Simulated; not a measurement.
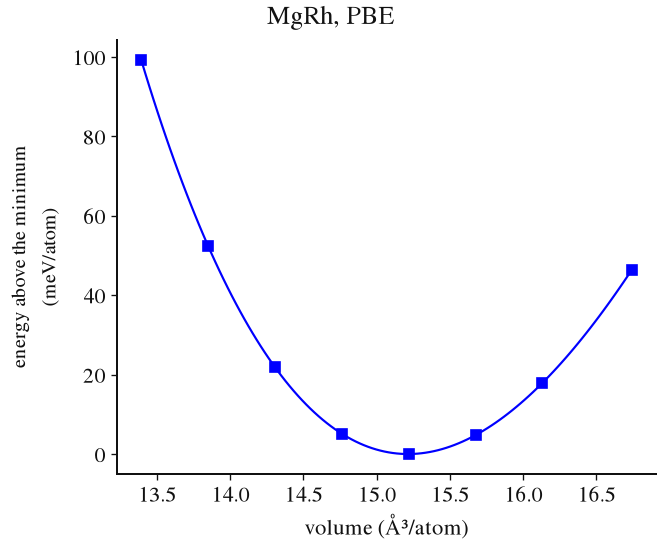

Plotted: energy above the minimum against volume for MgRh, space group Pm-3m (No. 221).

Starting cell:
```cif
data_structure
_symmetry_space_group_name_H-M 'P 1'
_symmetry_Int_Tables_number 1
_cell_length_a 3.1223
_cell_length_b 3.1223
_cell_length_c 3.1223
_cell_angle_alpha 90.000
_cell_angle_beta 90.000
_cell_angle_gamma 90.000
_cell_volume 30.44
loop_
_atom_site_label
_atom_site_type_symbol
_atom_site_fract_x
_atom_site_fract_y
_atom_site_fract_z
_atom_site_occupancy
Mg1 Mg 0.00000 0.00000 0.00000 1
Rh1 Rh 0.50000 0.50000 0.50000 1
```

Method: third-order Birch-Murnaghan fit to density functional energies at scaled volumes of the given relaxed cell, shape and atoms relaxed at each volume (as far as symmetry leaves them free); energies count from the fitted minimum; plane waves with PAW datasets, Γ-centred k mesh. Level: PBE, no spin polarisation.

wave cutoff 420 eV; k mesh 14×14×14; occupations Gaussian; smearing width 0.1 eV.

Q: What equilibrium volume and bulk modulus follow from the curve?

A: A third-order Birch–Murnaghan fit gives V0 = 15.21 Å³/atom, B0 = 115 GPa and B′ = 4.5.

Q: Is there a gap?

A: No, the levels on the k mesh show a metal at every point.

Wall times with 2 atoms in the input, where recorded: PBE single point (7 runs), 2.4 to 3 s each on one thread (processor not recorded); PBE cell relaxation, 3.5 s on 4 threads of AMD EPYC 7R43 (Zen 3). The times give a sense of scale, and aren't a controlled comparison. Some hosts were shared with other jobs. The program was a development build.
